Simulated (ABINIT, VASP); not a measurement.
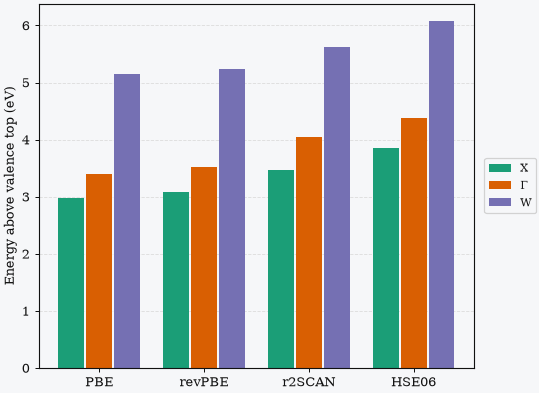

Lowest conduction level at each named k point, counted from the valence-band top at Γ, by several methods on one cell of antifluorite-type Li₂Se, space group Fm-3m, 3 atoms in the primitive cell; cubic a = 6.005 Å. All runs are without spin-orbit coupling and carry no moments.

```csv
method,program,X (eV),Γ (eV),W (eV)
PBE,VASP,2.97,3.39,5.15
revPBE,VASP,3.08,3.52,5.23
r2SCAN,ABINIT,3.46,4.04,5.62
HSE06,VASP,3.85,4.38,6.08
```

Question: What does PBE0 give? It was run as: PBE0, VASP PAW PBE potentials, release 64 (Se, Li_sv), 4×4×4 k mesh, 520 eV cutoff, Fermi-Dirac smearing of 0.05 eV (VASP 6.6.1).

Answer: PBE0 keeps the long-range exact exchange that HSE06 screens off, so it lies above HSE06, here by 0.67 eV at X. PBE0 gives 4.52 eV at X, 5.04 eV at Γ and 6.76 eV at W, which is +1.55 eV from PBE at X.

Question: Does PBE0 shift these levels rigidly from PBE?

Answer: The shifts are +1.55 eV at X, +1.65 eV at Γ and +1.61 eV at W, and at points that aren't plotted +1.77 eV (L): over the named points that both runs hold, a spread of 0.22 eV on a mean of 1.64 eV, so one shift describes them only roughly.

Question: How do the methods rank at X?

Answer: From low to high: PBE 2.97, revPBE 3.08, r2SCAN 3.46, HSE06 3.85, PBE0 4.52 eV.

Settings. PBE: PBE with D3 dispersion, VASP PAW PBE potentials, release 64 (Se, Li_sv), 8×8×8 k mesh, 520 eV cutoff, Gaussian smearing of 0.05 eV (VASP 6.6.1). revPBE: VASP PAW PBE potentials, release 64 (Se, Li_sv), 8×8×8 k mesh, 520 eV cutoff, Fermi-Dirac smearing of 0.05 eV (VASP). r2SCAN: JTH PAW PBE v2.0, 8×8×8 k mesh, 490 eV cutoff, Fermi-Dirac smearing of 0.05 eV (ABINIT 10.8.3 (patched build)). HSE06: HSE06 with D4 dispersion, VASP PAW PBE potentials, release 54 (Se, Li_sv), 4×4×4 k mesh, 520 eV cutoff, tetrahedron occupations (VASP).

These are five of the 23 methods that were run on this cell. Runs that lie over 0.07 eV from the median of the programs for their method weren't drawn. The runs come from different programs and meshes, which adds differences of its own. Spin-orbit coupling is left out, which matters for Se. revPBE, r2SCAN, HSE06 and PBE0: the PAW data sets were made with another functional. LDA, GGA and most meta-GGA functionals understate gaps. HSE06 and PBE0: the k mesh is coarse, so the values aren't converged, least of all with exact exchange.

Wall times: r2SCAN band structure in ABINIT, 52 s on 4 MPI ranks. Between them, the runs used 1 to 4 MPI ranks of various AMD EPYC and Intel Xeon processors. The times give a sense of scale, and aren't a controlled comparison. The hosts were shared with other jobs.
